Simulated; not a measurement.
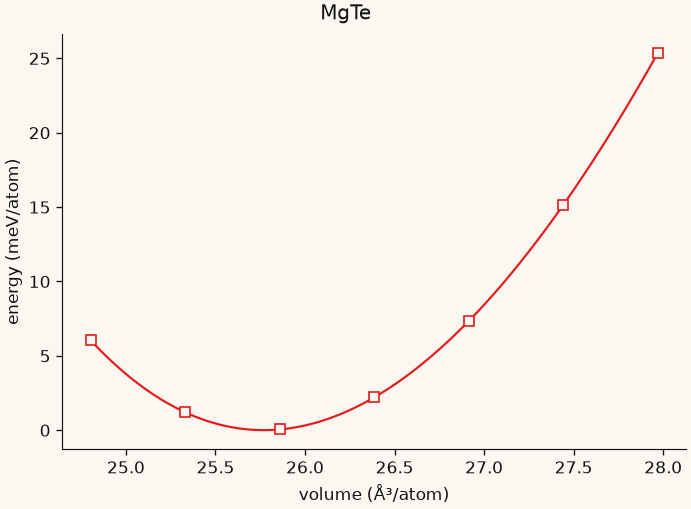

The picture above shows the energy against volume for MgTe, space group P6_3/mmc (No. 194).

The given structure:
```
CELL_PARAMETERS angstrom
4.21429 0.00000 0.00000
-2.10715 3.64969 0.00000
0.00000 0.00000 6.86211
ATOMIC_POSITIONS crystal
Te 0.66667 0.33333 0.75000
Te 0.33333 0.66667 0.25000
Mg 0.00000 0.00000 0.00000
Mg 0.00000 0.00000 0.50000
```

Method: plane-wave DFT, no spin polarisation; energies at scaled volumes of the given cell, shape and fractions fixed, counted from the fit's minimum, third-order Birch-Murnaghan fit. Level: PBEsol.

| setting | value |
| --- | --- |
| k mesh | 7×7×4 |
| occupations | Fermi–Dirac |
| smearing width | 0.05 eV |
| potentials | built-in PAW |
| wave cutoff | 420 eV |
| density cutoff | 1680 eV |

From this curve and the settings, what does the calculation give for the pressure at the same points?

The pressure falls from 2.07 GPa at volume 24.80 Å³/atom to −3.44 GPa at 27.97 Å³/atom, and changes sign near 25.77 Å³/atom.

| volume (Å³/atom) | pressure (GPa) |
| --- | --- |
| 24.80 | 2.07 |
| 25.33 | 0.89 |
| 25.86 | −0.17 |
| 26.39 | −1.12 |
| 26.91 | −1.98 |
| 27.44 | −2.75 |
| 27.97 | −3.44 |

Limits of the calculation: the atomic fractions, and in a volume scan the shape, are frozen while scaling, which makes layered, chain and framework solids too stiff.

Timing: a run of the PBEsol equation of state behind this (4 atoms in its input) needed 19 s (wall time) on one thread of Intel Xeon at 2.3 GHz. The host was shared with other jobs. The program was a development build.
